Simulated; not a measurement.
The coordinates of a crystal:

```cif
data_structure
_symmetry_space_group_name_H-M 'P 1'
_symmetry_Int_Tables_number 1
_cell_length_a 5.1621
_cell_length_b 5.1621
_cell_length_c 5.1621
_cell_angle_alpha 90.000
_cell_angle_beta 90.000
_cell_angle_gamma 90.000
_cell_volume 137.55
loop_
_atom_site_label
_atom_site_type_symbol
_atom_site_fract_x
_atom_site_fract_y
_atom_site_fract_z
_atom_site_occupancy
Be1 Be 0.00000 0.00000 0.00000 1
Se1 Se 0.25000 0.25000 0.75000 1
Be2 Be 0.00000 0.50000 0.50000 1
Se2 Se 0.25000 0.75000 0.25000 1
Be3 Be 0.50000 0.00000 0.50000 1
Se3 Se 0.75000 0.25000 0.25000 1
Be4 Be 0.50000 0.50000 0.00000 1
Se4 Se 0.75000 0.75000 0.75000 1
```

> Summarise the structure in words.

It has the composition BeSe. Space group: F-43m (No. 216). Lattice: face-centred cubic. The structure is of the kind named zinc blende (sphalerite type). Atoms per cell: 8 (4 Be, 4 Se). Each Be atom has four Se in a tetrahedral arrangement at 2.24 Å around it. The neighbours of Se are four Be in a tetrahedral arrangement at 2.24 Å. The bonds build a three-dimensional framework.

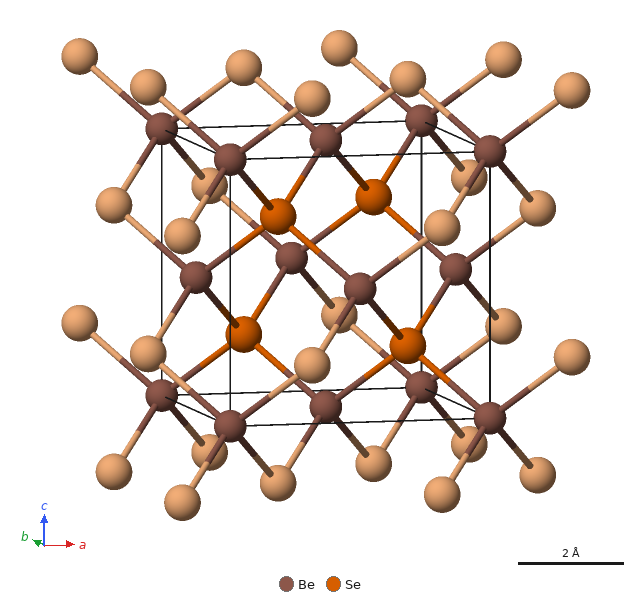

The figure gives a ball-and-stick picture of the atoms, viewed slightly off an axis. The conventional unit cell is drawn as a box. Atoms of adjacent cells appear where they bond to atoms in the box, in fainter colours. Colours: beryllium brown, selenium orange.

The model was built from a structure as deposited in the Crystallography Open Database. Earlier steps of the study may have refined or changed the cell and positions. It went into a calculation with the program.

Cost: the r2SCAN single point behind this (2 atoms in its input) needed 2.3 s on 2 threads of Arm Neoverse V1. The command was `dft run input.yaml --threads 2 --pin off --max-ram 2211MiB --backend cpu --events-out ev --progress --plain --runs-dir out`. The host was shared, so the time is rough. The program was a development build.
